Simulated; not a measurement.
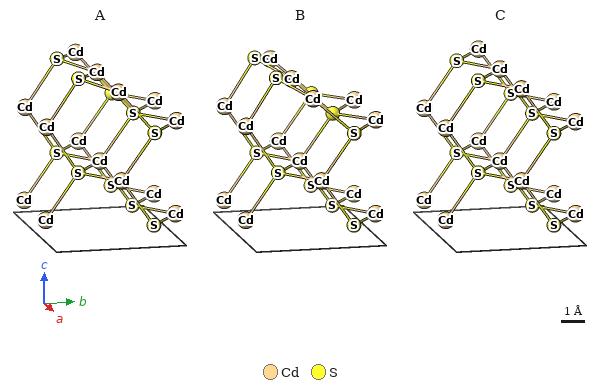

3 geometries from one constrained relaxation of a slab of composition CdS (cut from the F-43m phase), in shuffled order. The picture is a ball-and-stick view of the cell of the calculation, outlined in the plane, without the vacuum (origin shifted), seen slightly off an axis.

Case: clean slab, lower planes held. The slab is the (1 1 0) face of CdS. 8 atoms are held fixed.

Computed with DFT PBE, scalar-relativistic, plane waves, PAW. Set-up: plane-wave cutoff 420 eV; k-point mesh 2 × 3 × 1; occupations gaussian; smearing width 0.05 eV; no spin polarisation; dipole correction; atoms relaxed in a fixed cell; force threshold 0.03 eV/Å; at most 70 steps.

Question: Put them in the order of the run, from the start to the converged end.

Answer: C, A, B. They are steps 0, 1, 4, at +0.715 eV per cell of the calculation, +0.238 eV per cell of the calculation relative to the last. The largest moves, 0.57 Å, are those of Cd atoms. By element the largest moves are Cd 0.57 Å, S 0.16 Å. The cell doesn't change. Some distances before and after: Cd–S 2.566 → 2.482 Å, Cd–S 2.566 → 2.630 Å, Cd–S 2.566 → 2.505 Å, Cd–S 2.566 → 2.540 Å. Bond angles that change, for instance: Cd–S–Cd 109.5° → 94.1°, Cd–S–Cd 109.5° → 96.0°, S–Cd–S 109.5° → 120.9°. Over 3 accepted moves (4 points after the start) the energy falls by 0.715 eV per cell of the calculation. The largest force component left free by the constraints goes from 0.91 to 0.03 eV/Å. 1 step only repeated the SCF at the same geometry. The run took 76 s on 4 threads of AMD EPYC 7R13 Processor (Zen 3), on a shared host, peak memory 2.2 GiB.
